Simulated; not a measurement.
## Run report: SiO$_{2}$, geometry relaxation

The run: geometry relaxation of SiO$_{2}$ (Fm-3m, 9 atoms in the cell). Method and program: DFT r2SCAN, scalar-relativistic, plane waves, PAW, no spin polarisation.

The structure derives from a Materials Project entry. It belongs to a series of runs on one base structure; here: 3 of 3 Zr sites taken by Si, cell and atoms relaxed.

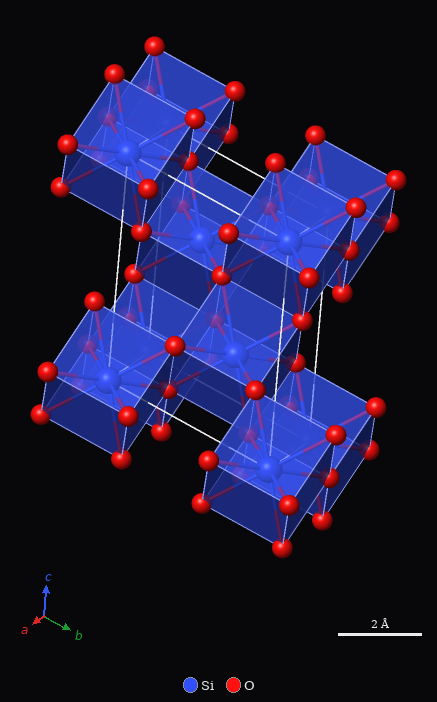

*The structure as given in the input (polyhedral view of the cell of the calculation, seen slightly off an axis; polyhedra are completed across the faces of the cell).*

Summary

```json
{"quantity": "outcome", "value": "converged"}
{"quantity": "space group (tolerance 0.01 Å)", "value": "Fm-3m (225)"}
{"quantity": "electrons treated", "value": "48"}
{"quantity": "free energy", "value": "−5328.1046 eV"}
{"quantity": "Fermi energy", "value": "13.109 eV"}
{"quantity": "gap on the k-point mesh", "value": "2.71 eV"}
{"quantity": "pressure", "value": "0.05 GPa"}
{"quantity": "final volume", "value": "69.64 Å³"}
{"quantity": "largest force (length of the vector) at the end", "value": "under 0.001 eV/Å"}
{"quantity": "final cell", "value": "a = 3.202 Å, b = 4.528 Å, c = 5.546 Å, α = 114.09°, β = 106.78°, γ = 90.00°"}
{"quantity": "hardware", "value": "2 threads of Arm Neoverse V1, 24 GiB of memory available, shared host"}
{"quantity": "wall time", "value": "27 s (CPU time 54 s)"}
{"quantity": "peak memory", "value": "0.65 GiB"}
```

Input
```yaml
crystal:
  lattice:
    - [0.0, 2.2641470185, -2.2641470185]
    - [4.528294037, 0.0, 0.0]
    - [-2.2641470185, -4.528294037, -2.2641470185]
  atoms:
    - { symbol: Si, position: [0.3333333333, 0.3333333333, 0.6666666667] }
    - { symbol: Si, position: [0.6666666667, 0.6666666667, 0.3333333333] }
    - { symbol: Si, position: [1.0, 1.0, 0.0] }
    - { symbol: O, position: [0.1666666667, 0.4166666667, 0.3333333333] }
    - { symbol: O, position: [0.5, 0.75, 0.0] }
    - { symbol: O, position: [0.8333333333, 0.0833333333, 0.6666666667] }
    - { symbol: O, position: [0.8333333333, 0.5833333333, 0.6666666667] }
    - { symbol: O, position: [0.1666666667, 0.9166666667, 0.3333333333] }
    - { symbol: O, position: [0.5, 0.25, 0.0] }
basis:
  ecutwfc: 500
kpoints:
  mp_grid: { grid: [8, 8, 8] }
hamiltonian:
  xc: r2scan
scf:
  occupations: { method: gaussian, width: 0.02 }
output:
  forces: true
  stress: true
  eigenvalues: true
relax:
  adjacent_minimum: "off"
  f_tol: 0.015
  max_steps: 60
  cell: { stress_tol: 0.15 }
```

Launched with:
```bash
dft run input.yaml --threads 2 --pin off --max-ram 5120MiB --backend cpu --events-out ev --progress --plain --runs-dir out
```

The program's output
```
Engine: dft, aarch64-unknown-linux-gnu
Pseudopotentials: kind: paw
Pseudopotential: Si, paw, valence charge 4, recommended cutoff 500 eV (meta_gga), Si.paw
Pseudopotential: O, paw, valence charge 6, recommended cutoff 500 eV (meta_gga), O.paw
Functional definition: r2SCAN
  parameter k0 = 0.174
  parameter k1 = 0.065
  parameter a1 = 4.9479
  exchange = r2scan_x(k0 = k0, k1 = k1, a1 = a1)
  correlation = r2scan_c
Crystal: 9 atoms, lattice volume = 69.641 Å³
Basis set: ecut = 500 eV, 1805 PW (Γ), exchange–correlation on 96×144×180 points (64 copies of the dense FFT grid, shifted against one another)
Bands: 33, of which v1, the nominal top of the filled ones, is band 24 counted from 1 (23 counted from 0)
Symmetry: 24 space group operations
Space group: Fm-3m (ITA 225), of the structure as read, at distance tolerance 4.1e-5 Å
k-points: 95 of 512
Non-local potential: Si, projectors of the file, l = 0: 2, l = 1: 2, l = 2: 2
Non-local potential: O, projectors of the file, l = 0: 2, l = 1: 2, l = 2: 1
PAW form: soft (Blöchl's): semilocal exchange-correlation on the pseudo side does not see the compensation charge
PAW frozen core: Si, regenerated for the run's functional (the file was generated under x = pbe(κ = 0.804, μ = 0.2195149727645171), c = pbe(β = 0.06672455060314922))
PAW frozen core: O, regenerated for the run's functional (the file was generated under x = pbe(κ = 0.804, μ = 0.2195149727645171), c = pbe(β = 0.06672455060314922))
PAW one-centre angular grid: Si, 302 points (default); XC on 160 Gauss nodes
PAW one-centre angular grid: O, 302 points (default); XC on 160 Gauss nodes
Initial density: superposition of atomic densities (neutral atoms: chi_scale 0, normalization atom), corrected by the library's trained network
Initial wavefunctions: pseudopotential atomic-orbital guess
Functional: x = r2scan, c = r2scan; τ floored in thin density (d = 2e-4 eV/Å³)
SCF iter   1: F=—  HF=-5327.658506 eV  |F-HF|=—  |Δ(HF+E_count)|=         —  Δρ=1.81e-2  dr2=2.53e-1  dr2_τ=6.72e-1  ethr=1.77e-3  ⟨swp⟩=6.1  Hψ=14925  notcnv=0  defer=4
preconditioner: auto → Resta (q_TF=auto, 2.564 Å⁻¹)  ε∞=4.2  [insulator: Δε(μ)=2.884 eV  Ē_g=17.283 eV  σ=0.020 eV  W_gap=1.00  n_scr=18 (ndim 8)  ℏωp=30.8 eV  f_vac=0.006  D(μ)=0.00/eV (n_scr^D=0)  ε∞_Penn≈4.2]
SCF iter   2: F=—  HF=-5328.113240 eV  |F-HF|=—  |Δ(HF+E_count)|=   4.55e-1  Δρ=8.85e-3  dr2=5.28e-2  dr2_τ=3.00e-3  ethr=5.26e-4  ⟨swp⟩=2.5  Hψ=6596  notcnv=0  defer=333
SCF iter   3: F=—  HF=-5328.105224 eV  |F-HF|=—  |Δ(HF+E_count)|=   8.02e-3  Δρ=2.45e-3  dr2=2.67e-3  dr2_τ=1.99e-4  ethr=1.10e-4  ⟨swp⟩=3.1  Hψ=5270  notcnv=0  defer=333
SCF iter   4: F=—  HF=-5328.104653 eV  |F-HF|=—  |Δ(HF+E_count)|=   5.71e-4  Δρ=4.00e-4  dr2=1.25e-4  dr2_τ=5.68e-6  ethr=5.56e-6  ⟨swp⟩=2.0  Hψ=5029  notcnv=0  defer=333
SCF iter   5: F=—  HF=-5328.104640 eV  |F-HF|=—  |Δ(HF+E_count)|=   1.35e-5  Δρ=1.61e-4  dr2=1.73e-5  dr2_τ=7.29e-7  ethr=2.60e-7  ⟨swp⟩=2.0  Hψ=4999  notcnv=0  defer=333
SCF iter   6: F=—  HF=-5328.104634 eV  |F-HF|=—  |Δ(HF+E_count)|=   5.82e-6  Δρ=2.77e-5  dr2=4.73e-7  dr2_τ=1.76e-8  ethr=3.60e-8  ⟨swp⟩=2.0  Hψ=4329  notcnv=0  defer=333
SCF iter   7: F=-5328.104634 eV  HF=-5328.104634 eV  |F-HF|=7.34e-9  |Δ(HF+E_count)|=   3.33e-8  Δρ=4.55e-6  dr2=1.53e-8  dr2_τ=4.26e-10  ethr=2.08e-10  ⟨swp⟩=9.5  Hψ=15161  notcnv=0
SCF 1 converged in 7 iterations: F = -5328.104634 eV  dr2 = 1.53e-8
  greatest PAW one-centre occupation: 0.880 electrons in one spin orbital (limit 2), on the O atom at site 8 (counted from 0), in its partial waves of l = 0
relax step   1: F+E_penalty+E_count = -5328.10463404 eV  Δ(F+E_penalty+E_count) = +0.000e0 eV  max|allowed force component| = 8.641e-6 eV/Å  Δτ_max = 0.0000 Å  P = +0.049 GPa  Ω = 69.641 Å³  (7 SCF iters, dr2 threshold 1.00e-7 eV, accepted)
Initial density: handed on by an earlier stage of this run
Initial wavefunctions: pseudopotential atomic-orbital guess (no wavefunctions were taken with the density)
iter 1 solved again at ethr=3.27e-8 eV; its pass at ethr=3.10e-3 eV (dr2=1.57e-5 eV) is discarded
SCF iter   1: F=—  HF=-5328.104632 eV  |F-HF|=—  |Δ(HF+E_count)|=         —  Δρ=4.87e-6  dr2=1.74e-8  dr2_τ=4.81e-10  ethr=3.27e-8  ⟨swp⟩=3.5  Hψ=24346  notcnv=0
preconditioner: auto → Resta (q_TF=auto, 2.564 Å⁻¹)  ε∞=4.2  [insulator: Δε(μ)=2.712 eV  Ē_g=17.112 eV  σ=0.020 eV  W_gap=1.00  n_scr=18 (ndim 8)  ℏωp=30.8 eV  f_vac=0.005  D(μ)=0.00/eV (n_scr^D=0)  ε∞_Penn≈4.2]
SCF iter   2: F=—  HF=-5328.104634 eV  |F-HF|=—  |Δ(HF+E_count)|=   2.37e-6  Δρ=2.48e-6  dr2=2.41e-9  dr2_τ=5.26e-10  ethr=3.63e-11  ⟨swp⟩=2.2  Hψ=5449  notcnv=0
SCF iter   3: F=-5328.104634 eV  HF=-5328.104634 eV  |F-HF|=1.18e-11  |Δ(HF+E_count)|=  3.00e-10  Δρ=1.06e-6  dr2=5.85e-10  dr2_τ=3.74e-11  ethr=1.69e-12  ⟨swp⟩=4.9  Hψ=10844  notcnv=0
SCF 2 converged in 3 iterations: F = -5328.104634 eV  dr2 = 5.85e-10
relax step   2: F+E_penalty+E_count = -5328.10463405 eV  Δ(F+E_penalty+E_count) = -5.050e-9 eV  max|allowed force component| = 8.549e-6 eV/Å  Δτ_max = 0.0000 Å  P = +0.049 GPa  Ω = 69.641 Å³  stress off target by 4.92e-2 GPa  SCF on the basis re-selected at this cell (its energy is not comparable with the rows above)  (3 SCF iters)
```

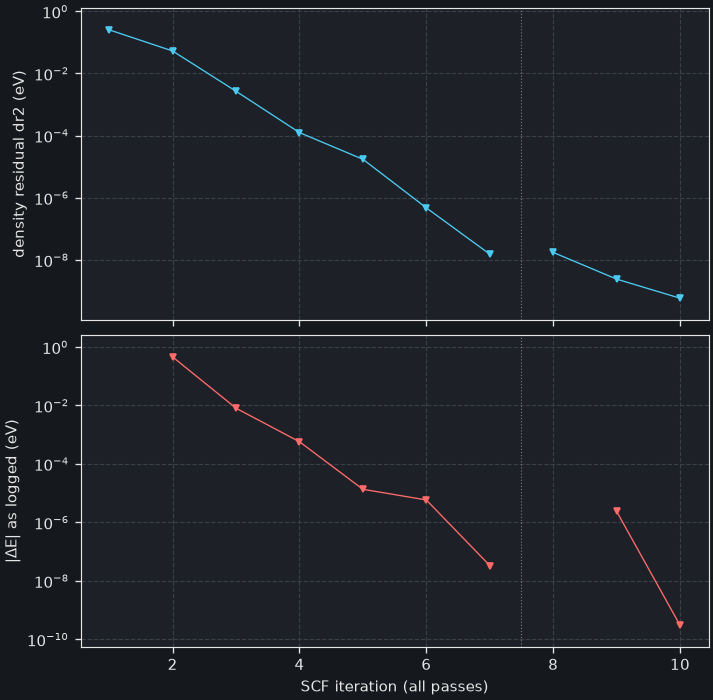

*Convergence of the self-consistent field: density residual dr2 and size of the energy change against the SCF iteration. The dotted lines part the SCF passes of the relaxation: geometry steps, rejected trials and re-solves on a re-selected basis.*

The passes take 7 and 3 iterations.

```
basis re-selected at this cell: Δ(F+E_penalty+E_count) = -5.050e-9 eV, ΔP = -0.000 GPa vs the last step (what re-selecting the basis moved, of the pressure what is left beyond the Pulay correction that the steps carried, after the strain that the cell walked since its last selection, with what the two solves' SCF thresholds leave and, on support functions, any second-order correction that the steps lacked; it is no measure of the basis error at this ecutwfc). This SCF's stress stands 4.92e-2 GPa from its target on what of the cell is left free (relax.cell.stress_tol is 1.50e-1 GPa) and its largest allowed force component is 8.55e-6 eV/Å (relax.f_tol is 1.50e-2 eV/Å): within both
SCF converged after 3 iterations
Free energy (F): -5328.104634 eV
Harris-Foulkes:  -5328.104634 eV  (|F-HF|=1.18e-11)
Internal energy: -5328.104634 eV  (E = F + TS)
E sigma→0 (E₀):  -5328.104634 eV
Fermi energy:    13.109217 eV
--- Per-component energies (eV) ---
  E_band       = 131.065587
  E_kinetic    = 1222.788821
  E_local      = -1756.096574  (includes V_loc(G=0)·N_el)
  E_nonlocal   = 342.831008
  E_hartree    = 651.985640
  E_xc         = -603.101036
  E_vxc        = -798.002738  (∫ρ·V_xc dr)
  E_paw        = -2520.136637  (= ΣΔE_a)
  E_vpaw       = -232.405436  (= ΣTr[D̂ρ^β])
  E_aug_tail   = 0.006159  (compensation charges beyond the density's cutoff)
  E_vtau       = 47.972467  (kinetic-family band-sum trace: ∫τ·v_τ [+ j·A + Jᵃ·Aᵃ] dr)
  E_ewald      = -2665.961071
  E_core_change = -0.420944  (= ΣΔE_core)
  E_smearing   = -0.000000  (= −TS)
  E_closure    = 0.000000  (closes the sum)
  Σ components = -5328.104634   (vs F -5328.104634, Δ=0.00e0)
--- Forces (eV/Å), atoms counted from 1 ---
  atom   1  Si     0.00000000     0.00000000     0.00000000
  atom   2  Si     0.00000000     0.00000000     0.00000000
  atom   3  Si     0.00000000     0.00000000     0.00000000
  atom   4  O      0.00000855    -0.00000000     0.00000000
  atom   5  O      0.00000855    -0.00000000     0.00000000
  atom   6  O      0.00000855    -0.00000000     0.00000000
  atom   7  O     -0.00000855     0.00000000    -0.00000000
  atom   8  O     -0.00000855     0.00000000    -0.00000000
  atom   9  O     -0.00000855     0.00000000    -0.00000000
  max |Σ_I F_I| component: 2.31e-18 eV/Å
--- Stress (GPa, compression-positive) ---
        0.049246      -0.000000      -0.000000
       -0.000000       0.049138       0.000077
       -0.000000       0.000077       0.049138
  P = ⅓ Tr σ = 0.0492 GPa (0.492 kbar)
--- Band table (eV; the first three rows and the last of 95) ---
  k-point 0: bands = ["-12.3230", "-8.8179", "-8.8179", "-8.6789", "-8.6789", "-5.4062", "1.1200", "1.1200", "4.0280", "4.0280", "4.4813", "4.4813", "5.7067", "5.7067", "5.7067", "8.5537", "8.5537", "9.1617", "9.1617", "9.3959", "9.3959", "9.3959", "11.2249", "11.2249", "14.6829", "17.5647", "17.5647", "18.4867", "18.4867", "18.4867", "22.0686", "22.0686", "23.3031"]
  k-point 1: bands = ["-12.2552", "-9.4680", "-9.0529", "-8.2276", "-8.2236", "-5.4940", "0.6612", "1.7132", "3.6864", "3.9917", "4.5015", "5.0893", "5.5900", "5.7225", "5.7727", "7.8223", "8.5091", "9.0747", "9.2363", "9.3084", "9.4498", "9.7657", "10.9596", "11.4494", "15.0136", "16.5536", "18.0353", "18.4631", "18.5652", "18.7114", "22.1137", "22.3316", "22.3776"]
  k-point 2: bands = ["-12.0541", "-10.1236", "-9.3300", "-7.7546", "-7.7090", "-5.7477", "0.3433", "2.4183", "3.4750", "3.6338", "5.0955", "5.2438", "5.7877", "5.7955", "5.9686", "7.1684", "7.8592", "8.3228", "8.7903", "9.5995", "10.0018", "10.2616", "10.6698", "11.6180", "15.4947", "15.7643", "17.9121", "18.4826", "18.8033", "19.3536", "21.3579", "21.3662", "21.7841"]
  k-point 94: bands = ["-9.0687", "-9.0687", "-8.9211", "-8.9211", "-8.6157", "-8.6157", "0.7083", "2.2639", "3.0561", "3.0561", "4.5029", "4.5029", "6.3958", "6.3958", "6.4697", "6.4697", "6.6874", "6.6874", "8.6079", "8.6079", "9.0907", "9.0907", "10.9862", "11.4307", "17.3738", "18.3406", "18.3406", "20.5654", "22.0599", "22.0599", "22.8759", "22.8759", "23.1877"]
--- Relaxed structure (1 steps of the walk, 1 accepted, 1 SCFs on fresh bases) ---
  F+E_penalty+E_count = -5328.10463405 eV   max|allowed force component| = 8.549e-6 eV/Å   (the final SCF, on the basis selected at the relaxed cell)
  cell:  # Å, volume = 69.6410 Å³
    - [0.0, 2.2641470185, -2.2641470185]
    - [4.528294037, 0.0, 0.0]
    - [-2.2641470185, -4.528294037, -2.2641470185]
  atoms:
    - { symbol: Si, position: [0.33333333333333337, 0.33333333333333337, 0.6666666666666667] }
    - { symbol: Si, position: [0.6666666666666667, 0.6666666666666667, 0.3333333333333333] }
    - { symbol: Si, position: [1.0, 1.0, 0.0] }
    - { symbol: O, position: [0.16666666666666669, 0.41666666666666674, 0.33333333333333337] }
    - { symbol: O, position: [0.5, 0.75, 0.0] }
    - { symbol: O, position: [0.8333333333333336, 0.08333333333333343, 0.6666666666666667] }
    - { symbol: O, position: [0.8333333333333336, 0.5833333333333334, 0.6666666666666667] }
    - { symbol: O, position: [0.16666666666666669, 0.9166666666666669, 0.33333333333333337] }
    - { symbol: O, position: [0.5, 0.25, 0.0] }
```

Trajectory as extended XYZ (Å, eV, eV/Å), 2 frames, from step=1 to step=2
```
9
Lattice="0.0000 2.2641 -2.2641 4.5283 0.0000 0.0000 -2.2641 -4.5283 -2.2641" Properties=species:S:1:pos:R:3:forces:R:3 step=1 energy=-5328.10463 pressure_GPa=0.05
Si    0.0000   -2.2641   -2.2641    0.0000   0.0000   0.0000
Si    2.2641    0.0000   -2.2641    0.0000   0.0000   0.0000
Si    4.5283    2.2641   -2.2641    0.0000   0.0000   0.0000
O     1.1321   -1.1321   -1.1321    0.0000   0.0000   0.0000
O     3.3962    1.1321   -1.1321    0.0000   0.0000   0.0000
O    -1.1321   -1.1321   -3.3962    0.0000   0.0000   0.0000
O     1.1321   -1.1321   -3.3962    0.0000   0.0000   0.0000
O     3.3962   -1.1321   -1.1321    0.0000   0.0000   0.0000
O     1.1321    1.1321   -1.1321    0.0000   0.0000   0.0000
9
Lattice="0.0000 2.2641 -2.2641 4.5283 0.0000 0.0000 -2.2641 -4.5283 -2.2641" Properties=species:S:1:pos:R:3:forces:R:3 step=2 energy=-5328.10463 pressure_GPa=0.05
Si    0.0000   -2.2641   -2.2641    0.0000   0.0000   0.0000
Si    2.2641    0.0000   -2.2641    0.0000   0.0000   0.0000
Si    4.5283    2.2641   -2.2641    0.0000   0.0000   0.0000
O     1.1321   -1.1321   -1.1321    0.0000   0.0000   0.0000
O     3.3962    1.1321   -1.1321    0.0000   0.0000   0.0000
O    -1.1321   -1.1321   -3.3962    0.0000   0.0000   0.0000
O     1.1321   -1.1321   -3.3962    0.0000   0.0000   0.0000
O     3.3962   -1.1321   -1.1321    0.0000   0.0000   0.0000
O     1.1321    1.1321   -1.1321    0.0000   0.0000   0.0000
```
